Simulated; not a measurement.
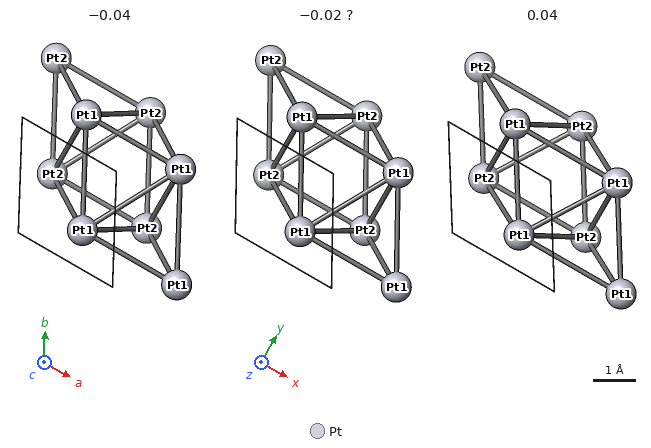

A scan of solid Pt (P6_3/mmc): the cell is strained along x and oppositely along y, with the atoms kept at their fractional coordinates. x, y and z are the Cartesian axes of the input. A ball-and-stick model of the cell of the calculation, repeated 2 × 2 × 1 with one cell outlined, seen along the c axis.

Theory: DFT r2SCAN, scalar-relativistic, plane waves, PAW. Set-up: plane-wave cutoff 500 eV; k-point mesh 18 × 18 × 10; occupations gaussian; smearing width 0.15 eV; no spin polarisation. Energies (free energies at the smearing named) are counted from the cell as listed in its source, which wasn't relaxed.

| strain | energy change (meV/atom) |
| --- | --- |
| −0.040 | 36.5 |
| −0.030 | 20.1 |
| −0.020 | ? |
| −0.010 | 2.1 |
| 0.000 | 0.0 |
| 0.010 | 2.0 |
| 0.020 | 7.5 |
| 0.030 | 16.2 |
| 0.035 | 21.5 |
| 0.040 | 27.3 |

**One row is withheld. What is its energy?**

A straight line between the two neighbours gives 11.1 meV/atom. A cubic through the four nearest rows (−0.040, −0.030, −0.010, 0.000) gives, with Lagrange weights, (−0.1667)(36.5) + (0.6667)(20.1) + (0.6667)(2.1) + (−0.1667)(0.0) = 8.7 meV/atom. The calculation gives 8.7 meV/atom, so the cubic is right to the digits shown and the straight line 2.4 meV/atom too high, as the curve bends upwards here.

The whole profile:

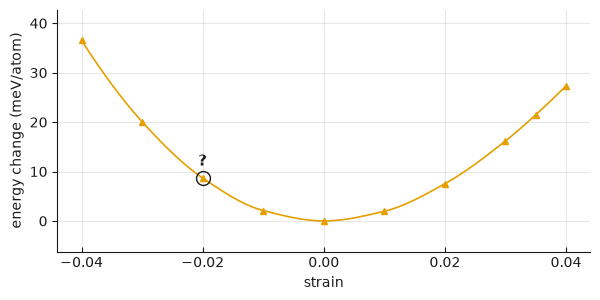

Cost: 10 of the runs behind this (r2SCAN single point; inputs of 2 atoms) needed 29 s to 1.7 min of wall time each (median 74 s), on one thread of Intel Xeon at 2.5 GHz (Skylake/Cascade Lake). Launch command: `dft run input.yaml --threads 1 --pin off --max-ram 2560MiB --backend cpu --events-out ev --progress --plain --runs-dir out`. The hosts were shared, and the program was a development build.
